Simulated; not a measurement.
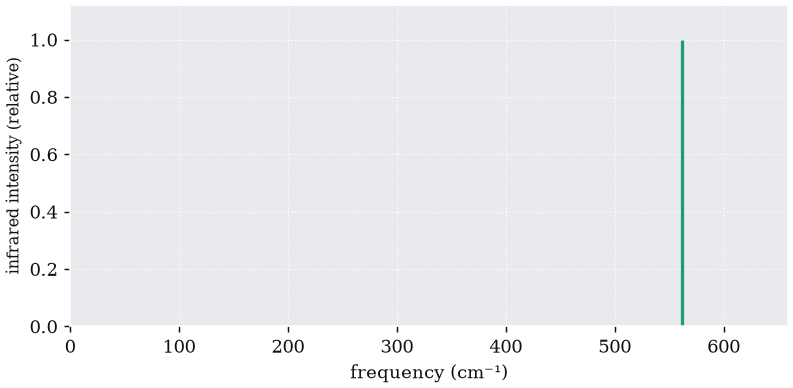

The plot gives the computed infrared spectrum of the zone-centre phonons for Li₂S, space group Fm-3m (No. 225). The spectrum is scaled to its strongest line. These are zero-field (TO) frequencies; inactive modes don't show.

Structure:
```
Li S
1.0
     0.00000    2.51742    2.51742
     2.51742    0.00000    2.51742
     2.51742    2.51742    0.00000
Li S
2 1
Direct
  0.25000 0.25000 0.25000
  0.75000 0.75000 0.75000
  0.00000 0.00000 0.00000
```

Method: infrared-active and silent optical phonons at the zone centre of an insulator with atoms at rest in the given cell, intensity summed over the level, zero macroscopic field, imaginary frequencies are negative; PAW. Level: LDA, no spin polarisation.

```csv
setting,value
wave cutoff,420 eV
k mesh,8×8×8
occupations,fixed
pressure,25 GPa
```

> Which are the strongest infrared lines?

The strongest infrared line is at 561.8 cm⁻¹, the only infrared-active level.

Timing: the LDA phonon run behind this took 37 s on one thread (processor not recorded). Command: `dft run input.yaml --threads 1 --pin off --max-ram 1228MiB --backend cpu --events-out ev --progress --plain --runs-dir out`. The program was a development build.
